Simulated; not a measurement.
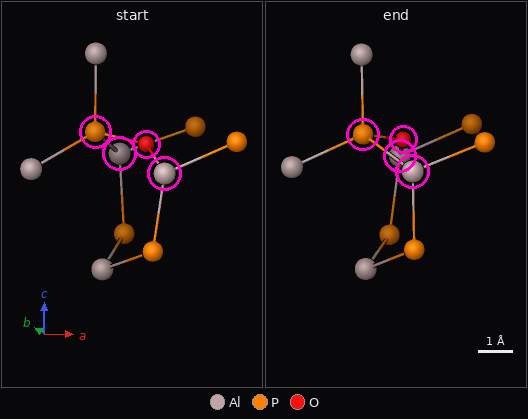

The two relaxed end points of a path for a defect cell of composition Al16P16O (33 atoms in the cell). Style: ball-and-stick. Shown: the atoms within 3.5 Å of the middle of the path, slightly off an axis. The atoms that move most are ringed. Bonds to atoms that aren't drawn are left out.

Computed with DFT PBEsol, scalar-relativistic, plane waves, PAW.

Set-up: plane-wave cutoff 420 eV; k-point mesh 2 × 2 × 2; Gaussian smearing 0.02 eV; 5 movable images; climbing image.

### What barrier does the band find between them, and by what path?

The barrier is about 0.46 eV in both directions, with image 3 at the top; the ends have the same energy. The O atom travels furthest, 1.06 Å from end to end, along +b, on a path that bends up to 0.78 Å away from the straight line. It doesn't move alone: P (0.57 Å) moves with it. The band is converged.

Energies of the converged images:

| image | path (Å) | E (eV) |
| --- | --- | --- |
| 0 | 0.00 | 0.000 |
| 1 | 0.57 | 0.049 |
| 2 | 1.14 | 0.138 |
| 3 | 1.72 | 0.461 |
| 4 | 2.29 | 0.138 |
| 5 | 2.86 | 0.049 |
| 6 | 3.43 | 0.000 |

The geometry at the top of the path:

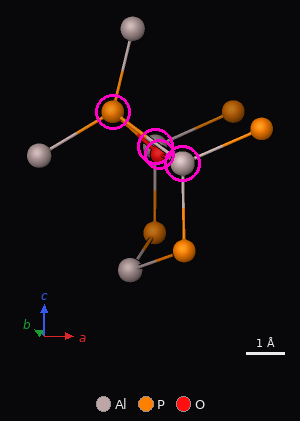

Limits of the set-up: the periodic images lie only 7.7 Å apart, so the values are limited by the cell's size.

Cost: 5.3 min on 4 threads of Intel(R) Xeon(R) Platinum 8488C (Sapphire Rapids) (shared host), peak memory 3.1 GiB.
